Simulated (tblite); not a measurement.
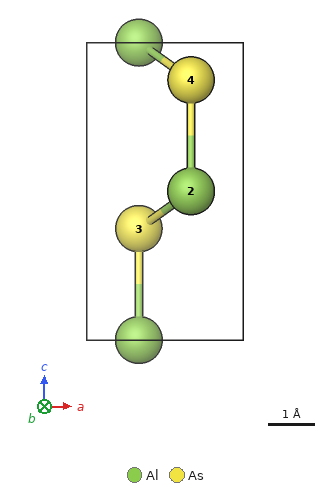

Fig. 1: The input geometry (ball-and-stick view of the cell of the calculation, along the b axis; atoms are numbered from 1 in the order of the input). Near neighbours in the crystal (not all of them lie inside the picture): Al has 4 As at 2.46 to 2.47 Å; As has 4 Al at 2.46 to 2.47 Å.

AlAs: single-point calculation

AlAs (4 atoms in the cell), computed with GFN2-xTB tight binding on a periodic cluster of cells at the zone centre (tblite 0.8.0).

The structure derives from a Materials Project entry. The geometry comes from this level: r2SCAN.

## Input
```python
import json
from ase import Atoms
from ase.build import make_supercell
from ase.units import Bohr, GPa, Hartree
from tblite.interface import Calculator

atoms = Atoms(['Al', 'Al', 'As', 'As'],
              cell=[[4.00630288, 0.0, 0.0], [-2.00315144, 3.46956007, 0.0], [0.0, 0.0, 6.58642995]],
              scaled_positions=[[0.333333333, 0.666666667, 0.000819934], [0.666666667, 0.333333333, 0.500819934], [0.333333333, 0.666666667, 0.375180066], [0.666666667, 0.333333333, 0.875180066]],
              pbc=True)
cluster = make_supercell(atoms, [[3, 0, 0], [0, 3, 0], [0, 0, 2]])
calc = Calculator('GFN2-xTB', cluster.numbers, cluster.positions / Bohr, lattice=cluster.cell[:] / Bohr, periodic=cluster.pbc)
calc.set('temperature', 0.02 / Hartree)
calc.set('max-iter', 150)
res = calc.singlepoint()
levels = res.get('orbital-energies') * Hartree
nv = round(res.get('orbital-occupations').sum() / 2)
cells = len(cluster) // len(atoms)
out = {'energy_per_cell': res.get('energy') * Hartree / cells, 'homo': levels[nv - 1], 'lumo': levels[nv],
       'stress': (-res.get('virial') * Hartree / cluster.get_volume() / GPa).tolist(), 'charges': res.get('charges')[:len(atoms)].tolist(), 'electrons': 2 * nv / cells}
json.dump(out, open('results.json', 'w'))
for key, value in out.items():
    print(key, value)
```

Command:
```bash
python run.py
```

## Log
```
------------------------------------------------------------
  cycle        total energy    energy error   density error
------------------------------------------------------------
      1     -118.0774442066  -1.1880303E+02   3.4797669E-01
      2     -122.4000124229  -4.3225682E+00   2.2924913E-01
      3     -123.6203338641  -1.2203214E+00   1.0041632E-01
      4     -123.7811227206  -1.6078886E-01   4.5382861E-02
      5     -123.8750504047  -9.3927684E-02   2.8163597E-02
      6     -123.8741277505   9.2265422E-04   3.1333209E-02
      7     -123.8564238972   1.7703853E-02   2.2089913E-02
      8     -123.8580052237  -1.5813265E-03   1.9412320E-02
      9     -123.8642828153  -6.2775916E-03   1.6900063E-02
     10     -123.8738725652  -9.5897499E-03   8.5397065E-03
     11     -123.8720389663   1.8335989E-03   6.2016153E-03
     12     -123.8729238254  -8.8485904E-04   4.8465347E-03
     13     -123.8744845337  -1.5607083E-03   1.3381892E-03
     14     -123.8745031026  -1.8568929E-05   9.3776149E-04
     15     -123.8745035401  -4.3754432E-07   8.0631472E-04
     16     -123.8745437834  -4.0243242E-05   4.6649347E-04
     17     -123.8745622755  -1.8492166E-05   1.4490079E-04
     18     -123.8745639307  -1.6551353E-06   5.4646414E-05
     19     -123.8745640925  -1.6177836E-07   3.3020270E-05
     20     -123.8745641808  -8.8309150E-08   7.5839601E-06
------------------------------------------------------------

 total:                                   6.732 sec
energy_per_cell -187.26658802906528
homo -10.158714532273773
lumo -8.30010576196494
stress [[4.3105715775072815, -9.300513808973284e-05, 4.927494349215011e-07], [-9.300513808955086e-05, 4.310464164913052, -2.844890680507175e-07], [4.927494350142824e-07, -2.8448906835545244e-07, 2.11328765137643]]
charges [0.2287377694996512, 0.22874336219480096, -0.228744333867981, -0.2287478068509248]
electrons 16.0
```

## Summary

- outcome: converged
- space group (tolerance 0.01 Å): P6₃mc (186)
- electrons treated: 16
- total energy: −187.2666 eV
- band gap: 1.86 eV
- pressure: 3.58 GPa
- hardware: 1 thread of Arm Neoverse V2, 24 GiB of memory available, shared host
- wall time: 7.2 s
- peak memory: 0.15 GiB
